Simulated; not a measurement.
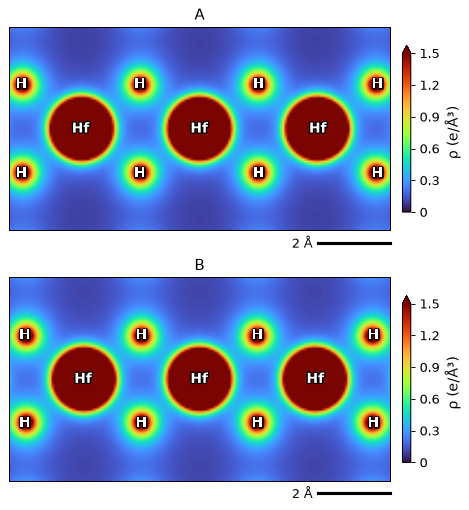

HfH2. The valence electron density of two cells that differ in size and shape, on the (110) plane of each (indices in the axes of the calculation cell), at one length scale and on one colour scale: A has 9.0 Å³ an atom and B 8.5.

Space group I4/mmm.

All numbers below come from DFT PBEsol, scalar-relativistic, plane waves, PAW.

In a PAW calculation such maps are meaningful between the atoms, not at the nuclei.

> What changes from the larger cell to the smaller?

From the larger cell to the smaller, Hf–H goes from 2.07 to 2.03 Å, and the density at its midpoint from 0.59 to 0.66 e/Å³; the pressure goes from −8 to 0.0 GPa.

Run times: of two timed runs behind this (inputs of 3 atoms), the shorter took 27 s of wall time and the longer 67 s, on one thread of Arm Neoverse V1 or Arm Neoverse V2. The hosts were shared, and the program was a development build.
